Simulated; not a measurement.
System: SnTe₂Pb, space group R-3m (No. 166).

Structure:
```xyz
4
Lattice="2.2822 1.3176 7.4586 -2.2822 1.3176 7.4586 0.0000 -2.6353 7.4586" Properties=species:S:1:pos:R:3 pbc="T T T"
Sn    0.0000    0.0000   11.1879
Te    0.0000    0.0000    5.5374
Te    0.0000    0.0000   16.8384
Pb    0.0000    0.0000    0.0000
```

Computed with an electronic-structure code: deformation of a crystal at fixed volume, lengths along the axis scaled against those across it, fractional coordinates fixed, by plane-wave density functional theory with PAW datasets, free energies less that of the undisturbed cell, pressure positive in compression; scalar-relativistic. Level: LDA, no spin polarisation.

wave cutoff 420 eV; k mesh 9×9×9; occupations Gaussian; smearing width 0.03 eV; k shift (0, 0, 0) (mesh steps); start as given; path axial; axis direction (0, 0, 1) (Cartesian unit vector).

What does the calculation give for the energy change and pressure against relative axial ratio? The relative axial ratio takes the values 0.85, 0.92, 0.96, 1.00, 1.10, 1.20.

The energy change is 53.53 meV/atom at relative axial ratio 0.85 and 79.27 meV/atom at 1.20; the lowest computed point is at relative axial ratio 1.00 (0.00 meV/atom), and no other minimum shows among the points. The pressure goes from −3.192 GPa at relative axial ratio 0.85 to −3.486 GPa at 1.20, not monotonically, with a high of −2.942 GPa at 1.00.

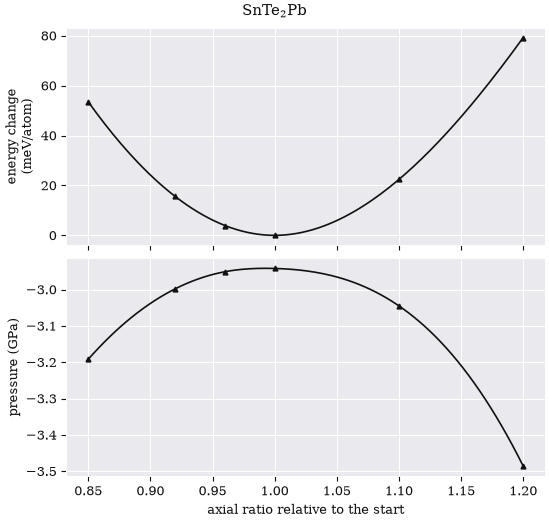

Keep in mind: gap closes along the scan on a mesh chosen for the insulator; narrow smearing for a metal; odd k mesh can miss points on the zone edge; reference crystal is not relaxed; the atomic fractions, and in a volume scan the shape, are frozen while scaling, which makes layered, chain and framework solids too stiff.

Time and hardware: 6 of the runs behind this (LDA single point; inputs of 4 atoms) took 26 to 31 s of wall time each (median 28 s), on one thread (processor not recorded). Launch command: `dft run input.yaml --threads 1 --pin off --max-ram 1228MiB --backend cpu --events-out ev --progress --plain --runs-dir out`. The program was a development build.
